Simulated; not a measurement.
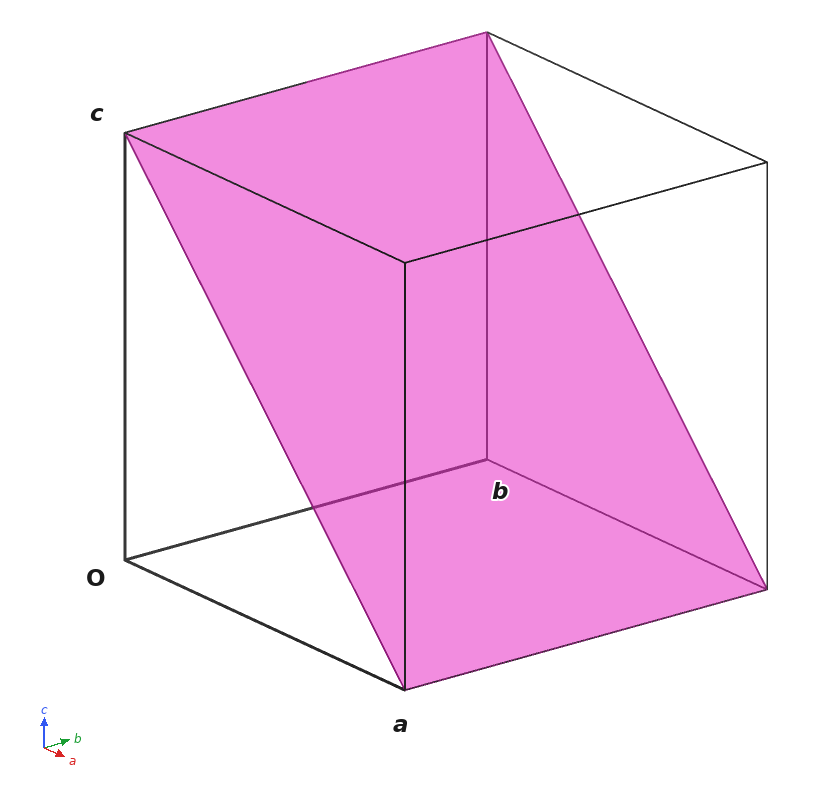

Every member of one family of equally spaced planes, hx + ky + lz = a whole number, that cuts the unit cell is shaded (one member passes through the origin O, touching the cell only at an edge or corner). Crystal: CdAg, a calculation's input that goes back to an entry of the Crystallography Open Database (an earlier step may have relaxed or displaced it). All values are computed from the atomic coordinates in the standard setting (tolerance 0.002 Å).

a = 3.346 Å, b = 3.346 Å, c = 3.346 Å, α = 90.00°, β = 90.00°, γ = 90.00°.

What are the Miller indices?

(1 0 1); the opposite sign names the same planes. The member next to the origin meets the axes a at 1, b never, c at 1.

What is the spacing?

d = 2.366 Å.

The space group is No. 221, Pm-3m. How many reflections hkl are equivalent to this one (itself included), and does it occur?

12 reflections are equivalent in the Laue class m-3m. The space group allows the reflection.

Time and hardware: the r2SCAN single point behind this (2 atoms in its input) needed 22 s on one thread (processor not recorded). The program was a development build.
